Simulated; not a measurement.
Input file:

```
crystal:
  lattice:
    - [3.081, 0.0, 0.0]
    - [-1.5405, 2.6682242691, 0.0]
    - [0.0, 0.0, 10.085]
  atoms:
    - { symbol: Si, position: [0.66666667, 0.33333333, 0.93784198] }
    - { symbol: Si, position: [0.33333333, 0.66666667, 0.43784198] }
    - { symbol: Si, position: [0.0, 0.0, 0.68789438] }
    - { symbol: Si, position: [0.0, 0.0, 0.18789438] }
    - { symbol: C, position: [0.66666667, 0.33333333, 0.74980259] }
    - { symbol: C, position: [0.33333333, 0.66666667, 0.24980259] }
    - { symbol: C, position: [0.0, 0.0, 0.50046005] }
    - { symbol: C, position: [0.0, 0.0, 0.00046005] }
scf:
  occupations: { method: gaussian, width: 0.02 }
output:
  forces: true
  stress: true
  eigenvalues: true
  write_density: true
  write_potential: true
  elf: true
  volumetric_format: npy
hamiltonian:
  xc: pbe
kpoints:
  mp_grid: { grid: [12, 12, 4] }
  band_path:
    path:
      - [[0.0, 0.0, 0.0], [0.5, 0.0, 0.0], [0.33333333, 0.33333333, 0.0], [0.0, 0.0, 0.0], [0.0, 0.0, 0.5], [0.5, 0.0, 0.5], [0.33333333, 0.33333333, 0.5], [0.0, 0.0, 0.5]]
      - [[0.5, 0.0, 0.5], [0.5, 0.0, 0.0]]
      - [[0.33333333, 0.33333333, 0.5], [0.33333333, 0.33333333, 0.0]]
    npoints: 20
relax:
  f_tol: 0.01
  adjacent_minimum: "off"
```

Command:

```sh
dft run input.yaml --threads 4 --pin off --max-ram 16384MiB --backend cpu --events-out ev --progress --plain --runs-dir out
```

Below, planes, directions and counts refer to the conventional cell (a = 3.08 Å, b = 3.08 Å, c = 10.09 Å, α = 90.00°, β = 90.00°, γ = 120.00°).

The fields are those of the relaxed geometry.

Space group P6₃mc; a cell that goes back to a database of computed crystals (as listed there, or changed since), not necessarily the ambient phase; computed pressure about 3 GPa in this cell.

Computed with DFT PBE, scalar-relativistic, plane waves, PAW.

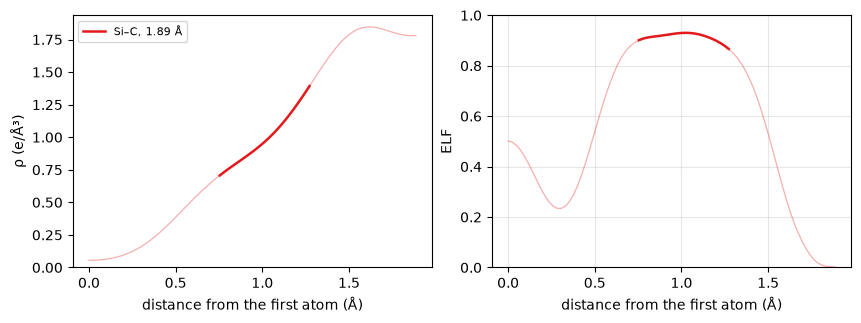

SiC. Valence pseudo-density and ELF along straight lines between neighbouring atoms. Thin, pale parts lie inside the atomic spheres.

Core electrons are frozen (PAW), and the valence fields are smoothed inside the atomic spheres.

What can be read from the curves?

Si–C (1.89 Å): ρ is about 0.89 e/Å³ halfway; the ELF peaks at about 0.95 between the atoms; localised, covalent bonding.

Run time: the PBE relaxation behind this (8 atoms in its input) took 4.6 s of wall time on 4 threads of Intel Xeon 6975P-C (Granite Rapids), with a peak memory of 0.56 GiB. The host was shared with other jobs. The program was a development build.
